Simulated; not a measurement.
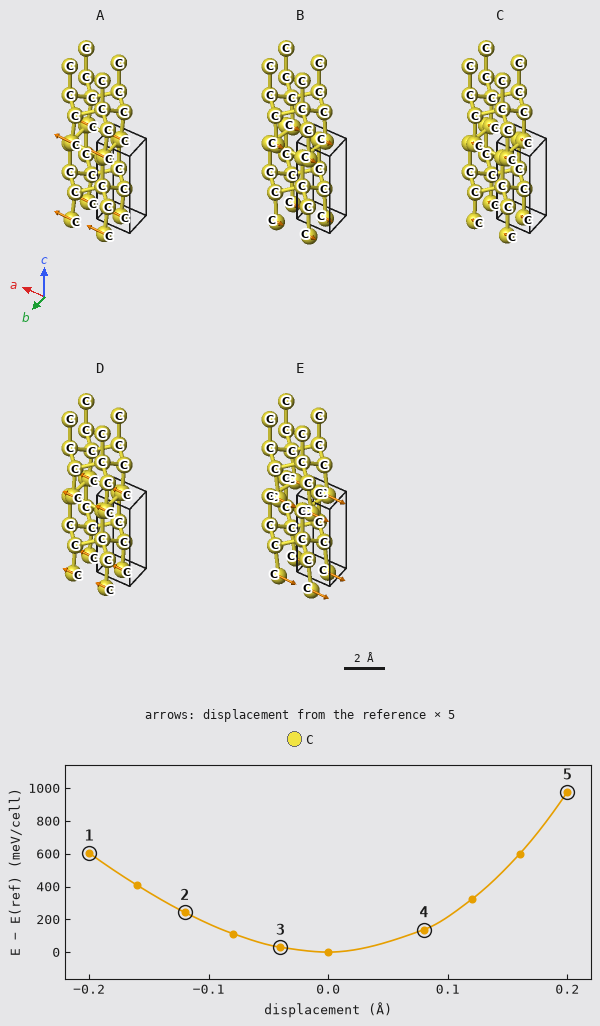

Crystalline C (P6_3/mmc): a C atom (one in each cell of 4 atoms) is moved towards the nearest copy of atom 4 (C) at 1.534 Å, all else fixed. The frames are shuffled; the numbered points of the plot belong to them. The picture is a ball-and-stick view of the cell of the calculation, repeated 2 × 2 × 2 with one cell outlined, seen from a free direction. Orange arrows: displacements from the reference.

Level of theory: DFT PBEsol, scalar-relativistic, plane waves, PAW. Settings: plane-wave cutoff 420 eV; k-point mesh 12 × 12 × 6; occupations gaussian; smearing width 0.05 eV; no spin polarisation. Energies (free energies at the smearing named) are counted from the relaxed crystal.

Which frame belongs to which numbered point?

Answer. Point 1 is frame A (the displacement −0.20 Å, 604 meV/cell); 2 is frame D (the displacement −0.12 Å, 242 meV/cell); 3 is frame C (the displacement −0.04 Å, 30 meV/cell); 4 is frame B (the displacement 0.08 Å, 137 meV/cell); 5 is frame E (the displacement 0.20 Å, 976 meV/cell). Of the computed points the lowest is at the displacement 0.00 Å, 0 meV/cell. A fit over the points gives a curvature at zero of about 39 eV/Å². The well is lopsided: at ±0.20 Å the energy is 1.6 times higher on the positive side. At the highest point the shortest interatomic distance is 1.33 Å, against 1.53 Å in the reference. The distortion takes the space group from P6_3/mmc to Cm.

Cost: 10 of the runs behind this (PBEsol single point; inputs of 4 atoms) took 1.2 to 7.8 s of wall time each (median 5.6 s), on one thread of Intel Xeon Platinum 8259CL (Skylake/Cascade Lake). Launch command: `dft run input.yaml --threads 1 --pin off --max-ram 2560MiB --backend cpu --events-out ev --progress --plain --runs-dir out`. The hosts were shared, and the program was a development build.
